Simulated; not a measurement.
**Single-point calculation of Ta (part 1 of 2)**

Ta (slab, 16 atoms in the cell), computed with DFT, PBE, dispersion d3bj, plane waves, PAW, no spin polarisation.

The structure derives from an entry of the Crystallography Open Database. Figures and captions count atoms from 1; the log counts them from 0 in places.

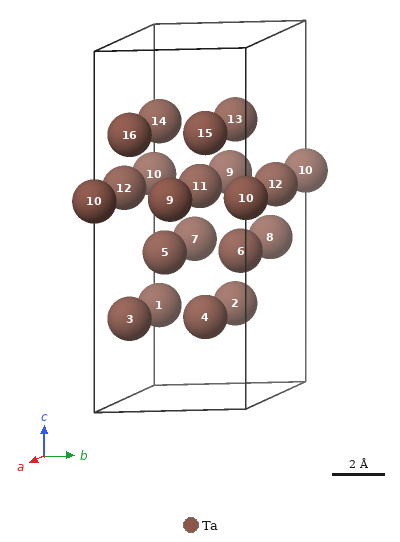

The structure as given in the input (spheres-only view of the cell of the calculation, with the vacuum cut short, seen slightly off an axis; atoms are numbered from 1 in the order of the input). An atom can appear more than once, as a periodic image.

Key numbers:

| quantity | value |
| --- | --- |
| outcome | converged |
| electrons treated | 208 |
| free energy | −158910.5453 eV |
| Fermi energy | 4.780 eV |
| gap on the k-point mesh | none (metallic) |
| largest force (length of the vector) | 0.078 eV/Å |
| hardware | 2 threads of Arm Neoverse V2, 24 GiB of memory available, shared host |
| wall time | 2.2 min (CPU time 4.3 min) |
| peak memory | 3.1 GiB |

Notes:

Settings noted for this run: basis.ecutwfc set to 58.8 Ry (from 420); scf.occupations.width removed; scf.occupations.method set to tetrahedron_uncorrected (from gaussian). Spin–orbit coupling is left out, which matters for Ta.

Input file:
```yaml
crystal:
  lattice:
    - [5.9136804092, 0.0, 0.0]
    - [-2.9568402046, 5.1213974642, 0.0]
    - [0.0, 0.0, 24.2427497522]
  atoms:
    - { symbol: Ta, position: [0.3333333333, 0.1666666667, 0.3506202921] }
    - { symbol: Ta, position: [0.3333333333, 0.6666666667, 0.3506202921] }
    - { symbol: Ta, position: [0.8333333333, 0.1666666667, 0.3506202921] }
    - { symbol: Ta, position: [0.8333333333, 0.6666666667, 0.3506202921] }
    - { symbol: Ta, position: [0.6666666667, 0.3333333333, 0.450206764] }
    - { symbol: Ta, position: [0.6666666667, 0.8333333333, 0.450206764] }
    - { symbol: Ta, position: [0.1666666667, 0.3333333333, 0.450206764] }
    - { symbol: Ta, position: [0.1666666667, 0.8333333333, 0.450206764] }
    - { symbol: Ta, position: [0.0, 0.5, 0.5501073507] }
    - { symbol: Ta, position: [0.0, 0.0, 0.5501073507] }
    - { symbol: Ta, position: [0.5, 0.5, 0.5501073507] }
    - { symbol: Ta, position: [0.5, 0.0, 0.5501073507] }
    - { symbol: Ta, position: [0.3333333333, 0.6666666667, 0.650216283] }
    - { symbol: Ta, position: [0.3333333333, 0.1666666667, 0.650216283] }
    - { symbol: Ta, position: [0.8333333333, 0.6666666667, 0.650216283] }
    - { symbol: Ta, position: [0.8333333333, 0.1666666667, 0.650216283] }
basis:
  ecutwfc: "58.8 Ry"
kpoints:
  mp_grid: { grid: [6, 6, 1] }
hamiltonian:
  xc: pbe
  dispersion: d3bj
scf:
  occupations: { method: tetrahedron_uncorrected }
output:
  forces: true
  eigenvalues: true
efield:
  axis: 3
  dipole_correction: true
  ramp_width: 0.04
```

Run as:
```bash
dft run input.yaml --threads 2 --pin off --max-ram 5120MiB --backend cpu --events-out ev --progress --plain --runs-dir out
```

What the program printed:
```
band count auto-derived: 126 (N_el = 208.0; filled up to band 104; 125 by the electrons, moments and atoms)
Engine: dft, aarch64-unknown-linux-gnu
Pseudopotentials: kind: paw
Pseudopotential: Ta, paw, valence charge 13, recommended cutoff 420 eV (normal), Ta.paw
Functional definition: PBE
  parameter kappa = 0.804
  parameter beta = 0.06672455060314922
  exchange = pbe_x(kappa = kappa, mu = beta*pi^2/3)
  correlation = pbe_c(beta = beta)
Crystal: 16 atoms, lattice volume = 734.223 Å³
Basis set: ecut = 800.0147556320471 eV, 37797 PW (Γ), exchange–correlation on 120×120×450 points (8 copies of the dense FFT grid, shifted against one another)
Bands: 126, of which v1, the nominal top of the filled ones, is band 104 counted from 1 (103 counted from 0)
Symmetry: 24 space group operations
Space group: P3m1 (ITA 156), of the structure as read, at distance tolerance 9.0e-5 Å
k-points: 7 of 36 (time reversal used)
Non-local potential: Ta, projectors of the file, l = 0: 3, l = 1: 2, l = 2: 2, l = 3: 1
PAW form: soft (Blöchl's): semilocal exchange-correlation on the pseudo side does not see the compensation charge
PAW one-centre angular grid: Ta, 590 points (default); XC on 64 Gauss nodes
Initial density: superposition of atomic densities (neutral atoms: chi_scale 0, normalization atom), corrected by the library's trained network
Initial wavefunctions: pseudopotential atomic-orbital guess
Functional: x = pbe(κ = 0.804, μ = 0.2195149727645171), c = pbe(β = 0.06672455060314922)
SCF iter   1: F=—  HF=-158910.585747 eV  |F-HF|=—  |Δ(HF+E_count)|=         —  Δρ=3.75e-3  dr2=1.14e0  ethr=1.77e-3  p=-0.001 e·Å  D=-1.74e-4 V/Å  ΔV_dip=0.00 eV  dr2_dipole=4.74e-4  V_vac-E_F(+/−)=4.94/4.93 eV  ⟨swp⟩=9.7  Hψ=3949  notcnv=0  defer=44
efield: sawtooth ramp at fractional position 0.9804 (placed from the atoms, in the widest stretch of the axis that holds none; the zero of the levels goes with the place), width 0.0400; the density the first Hamiltonian is built on has a dipole p = -0.001 e·Å; the dipole correction subtracts the counter field D = -1.74e-4 V/Å, which shifts the + side's vacuum level by +0.00 eV against the − side's; the planar-averaged density in the ramp window peaks in size at 7.7e-6 e/Å³
preconditioner: auto → none  [metal: no gap  n_scr=136 (ndim 8)  ℏωp=12.3 eV  f_vac=0.523  sad-step TF]
SCF iter   2: F=—  HF=-158910.560285 eV  |F-HF|=—  |Δ(HF+E_count)|=   2.55e-2  Δρ=2.23e-3  dr2=8.62e-2  ethr=5.50e-4  p=-0.001 e·Å  D=-1.76e-4 V/Å  ΔV_dip=0.00 eV  dr2_dipole=3.36e-4  V_vac-E_F(+/−)=4.94/4.93 eV  ⟨swp⟩=1.1  Hψ=1018  notcnv=0  defer=52  κ⁻¹=1.0e0(r=1)
SCF iter   3: F=—  HF=-158910.619730 eV  |F-HF|=—  |Δ(HF+E_count)|=   5.94e-2  Δρ=5.18e-3  dr2=9.05e0  ethr=4.15e-5  p=0.027 e·Å  D=6.61e-3 V/Å  ΔV_dip=-0.16 eV  dr2_dipole=4.95e0  V_vac-E_F(+/−)=4.53/4.69 eV  ⟨swp⟩=4.3  Hψ=1574  notcnv=0  defer=73  κ⁻¹=6.8e-2(r=2)
SCF iter   4: F=—  HF=-158910.613512 eV  |F-HF|=—  |Δ(HF+E_count)|=   6.22e-3  Δρ=4.99e-3  dr2=8.17e0  ethr=4.15e-5  p=-0.030 e·Å  D=-7.35e-3 V/Å  ΔV_dip=0.18 eV  dr2_dipole=4.46e0  V_vac-E_F(+/−)=4.70/4.53 eV  ⟨swp⟩=3.9  Hψ=1480  notcnv=0  defer=74  κ⁻¹=2.3e-3(r=3)
SCF iter   5: F=—  HF=-158910.545730 eV  |F-HF|=—  |Δ(HF+E_count)|=   6.78e-2  Δρ=5.90e-4  dr2=8.46e-3  ethr=4.15e-5  p=-0.001 e·Å  D=-2.40e-4 V/Å  ΔV_dip=0.01 eV  dr2_dipole=1.73e-4  V_vac-E_F(+/−)=4.74/4.73 eV  ⟨swp⟩=3.1  Hψ=1206  notcnv=0  defer=74  κ⁻¹=1.2e-4(r=4)
SCF iter   6: F=—  HF=-158910.545539 eV  |F-HF|=—  |Δ(HF+E_count)|=   1.91e-4  Δρ=5.23e-4  dr2=1.47e-2  ethr=4.07e-6  p=-0.005 e·Å  D=-1.15e-3 V/Å  ΔV_dip=0.03 eV  dr2_dipole=2.60e-4  V_vac-E_F(+/−)=4.70/4.68 eV  ⟨swp⟩=3.3  Hψ=1452  notcnv=0  defer=74  κ⁻¹=5.9e-5(r=5)
SCF iter   7: F=—  HF=-158910.545720 eV  |F-HF|=—  |Δ(HF+E_count)|=   1.82e-4  Δρ=4.83e-4  dr2=1.33e-2  ethr=4.07e-6  p=0.001 e·Å  D=2.89e-4 V/Å  ΔV_dip=-0.01 eV  dr2_dipole=2.28e-4  V_vac-E_F(+/−)=4.68/4.69 eV  ⟨swp⟩=3.0  Hψ=1209  notcnv=0  defer=74  κ⁻¹=1.6e-5(r=6)
SCF iter   8: F=—  HF=-158910.545142 eV  |F-HF|=—  |Δ(HF+E_count)|=   5.79e-4  Δρ=9.85e-5  dr2=5.06e-4  ethr=4.07e-6  p=-0.002 e·Å  D=-5.21e-4 V/Å  ΔV_dip=0.01 eV  dr2_dipole=3.58e-7  V_vac-E_F(+/−)=4.68/4.67 eV  ⟨swp⟩=2.9  Hψ=1112  notcnv=0  defer=74  κ⁻¹=5.7e-7(r=7)
SCF iter   9: F=—  HF=-158910.545148 eV  |F-HF|=—  |Δ(HF+E_count)|=   6.29e-6  Δρ=2.72e-5  dr2=1.05e-5  ethr=2.43e-7  p=-0.002 e·Å  D=-4.98e-4 V/Å  ΔV_dip=0.01 eV  dr2_dipole=7.17e-9  V_vac-E_F(+/−)=4.69/4.67 eV  ⟨swp⟩=2.6  Hψ=1147  notcnv=0  defer=74  κ⁻¹=1.5e-7(r=8)
SCF iter  10: F=—  HF=-158910.545338 eV  |F-HF|=—  |Δ(HF+E_count)|=   1.90e-4  Δρ=6.48e-6  dr2=2.13e-6  ethr=5.04e-9  p=-0.002 e·Å  D=-5.02e-4 V/Å  ΔV_dip=0.01 eV  dr2_dipole=2.28e-8  V_vac-E_F(+/−)=4.69/4.68 eV  ⟨swp⟩=3.6  Hψ=1353  notcnv=0  defer=74  κ⁻¹=4.3e-9(r=8)
iter 11 met the thresholds in force, and the SCF goes on: an eigenvalue changes by 42.02 meV, over its tolerance of 10.00 meV (output.eigenvalues, Limitations)
SCF iter  11: F=-158910.545338 eV  HF=-158910.545338 eV  |F-HF|=5.87e-8  |Δ(HF+E_count)|=   1.31e-7  Δρ=1.93e-6  dr2=7.95e-8  ethr=4.81e-11  p=-0.002 e·Å  D=-5.02e-4 V/Å  ΔV_dip=0.01 eV  dr2_dipole=5.77e-14  V_vac-E_F(+/−)=4.69/4.68 eV  ⟨swp⟩=12.7  Hψ=4746  notcnv=0  κ⁻¹=8.9e-10(r=8)
iter 12 met the thresholds in force, and the SCF goes on: an eigenvalue changes by 42.02 meV, over its tolerance of 10.00 meV (output.eigenvalues, Limitations)
SCF iter  12: F=-158910.545338 eV  HF=-158910.545338 eV  |F-HF|=2.18e-9  |Δ(HF+E_count)|=   3.73e-8  Δρ=6.07e-7  dr2=4.24e-9  ethr=3.82e-11  p=-0.002 e·Å  D=-5.01e-4 V/Å  ΔV_dip=0.01 eV  dr2_dipole=1.19e-10  V_vac-E_F(+/−)=4.69/4.68 eV  ⟨swp⟩=3.0  Hψ=2846  notcnv=0  κ⁻¹=8.5e-10(r=8)
SCF iter  13: F=-158910.545338 eV  HF=-158910.545338 eV  |F-HF|=9.11e-9  |Δ(HF+E_count)|=   7.86e-9  Δρ=4.12e-7  dr2=8.02e-9  ethr=2.04e-12  p=-0.002 e·Å  D=-5.03e-4 V/Å  ΔV_dip=0.01 eV  dr2_dipole=1.87e-9  V_vac-E_F(+/−)=4.69/4.68 eV  ⟨swp⟩=2.0  Hψ=2375  notcnv=0
SCF 1 converged in 13 iterations: F = -158910.545338 eV  dr2 = 8.02e-9
  greatest PAW one-centre occupation: 0.999 electrons in one spin orbital (limit 2), on the Ta atom at site 3 (counted from 0), in its partial waves of l = 0
```

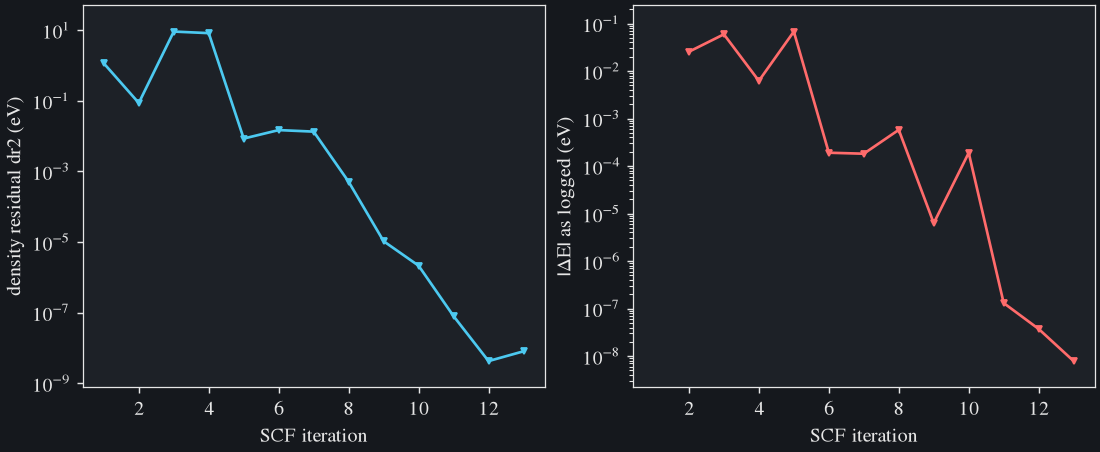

Convergence of the self-consistent field: density residual dr2 and size of the energy change against the SCF iteration. The residual comes down, with one marked jump up, by a factor of about 100, at step 3.

```
SCF converged after 13 iterations
Stability not checked: this state was not tested for a lower state beside it, because the mixer in use, unlike msr1, does not test its closes by its own steps (another_mixer; see scf.mixing.algorithm and scf.lower_state_search)
an eigenvalue changed by more than its tolerance at an iteration that met the thresholds in force, so the SCF went on 2 times: the last check found none over its tolerance
Free energy (F): -158910.545338 eV
Harris-Foulkes:  -158910.545338 eV  (|F-HF|=9.11e-9)
Internal energy: -158910.541001 eV  (E = F + TS)
E sigma→0 (E₀):  -158910.545338 eV
Entropy (-TS):   -0.004337 eV (-0.271 meV/atom)
Fermi energy:    4.780271 eV
Dipole field:    D = -0.000534 V/Å  (p = -0.002166 e·Å, saw-weighted, corrected)
Work function:   Φ+ = 4.6883 eV   Φ− = 4.6754 eV
Levels:          The Fermi level and band energies are counted from a zero that moves with the ramp; work functions are not
--- Per-component energies (eV) ---
  E_band       = -4621.689951
  E_kinetic    = 5824.772511
  E_local      = -202196.284272  (includes V_loc(G=0)·N_el)
  E_nonlocal   = 230.980814
  E_hartree    = 98279.559525
  E_xc         = -3478.517233
  E_vxc        = -3242.013273  (∫ρ·V_xc dr)
  E_paw        = -134340.180548  (= ΣΔE_a)
  E_vpaw       = -1798.267189  (= ΣTr[D̂ρ^β])
  E_aug_tail   = -0.000030  (compensation charges beyond the density's cutoff)
  E_efield     = 0.000001  (sawtooth field / dipole correction)
  E_vefield    = -0.000350  (∫n·V_field dr)
  E_ewald      = 76776.697595
  E_disp       = -7.569362  (pairwise vdW)
  E_smearing   = -0.004337  (= −TS)
  E_closure    = 0.000000  (closes the sum)
  Σ components = -158910.545338   (vs F -158910.545338, Δ=0.00e0)
```
